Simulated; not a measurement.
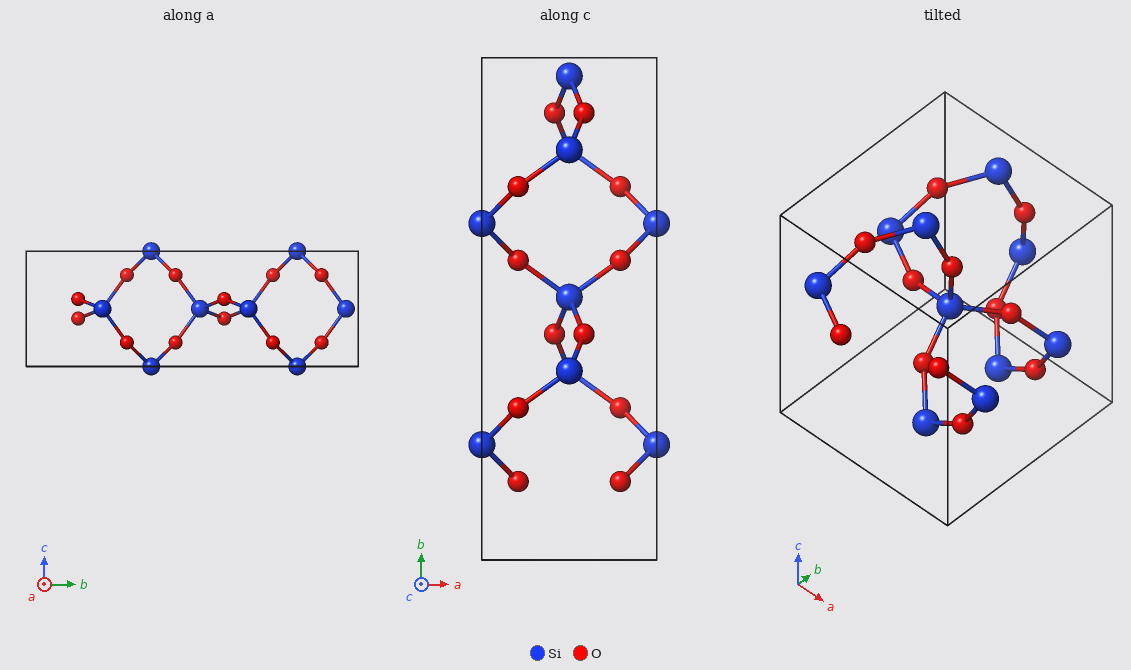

Crystal structure, ball-and-stick style, seen along the a axis, along the c axis and slightly off an axis. The wireframe shows the conventional unit cell. Cell: a = 5.039 Å, b = 12.550 Å, c = 5.039 Å, α = 90.00°, β = 120.00°, γ = 90.00°.

What can be read from this drawing?

- The formula is SiO$_{2}$.
- Its lattice is primitive monoclinic, its space group P2 (No. 3).
- With Z = 6, the cell contains 6 Si, 12 O.
- Counting contacts within bonding distance, the coordination numbers are Si 2 to 4 (mean 3.7) and O 1 to 2 (mean 1.8).
- The contacts within bonding distance build SiO2 layers parallel to (010).

The structure comes from a structure listed in the Materials Project. The crystal was then opened or pressed together across a cut. A calculation with the program used it as input.

At this level of theory the run's own cell isn't at rest (forces up to 3.0 eV/Å), so its distances can differ from those at equilibrium, the more so the softer the solid.

Timing: the LDA single point behind this (18 atoms in its input) took 7.8 s on 2 threads of AMD EPYC 9R45 (Zen 5), with a peak memory of 0.73 GiB. The host was shared with other jobs. The program was a development build.
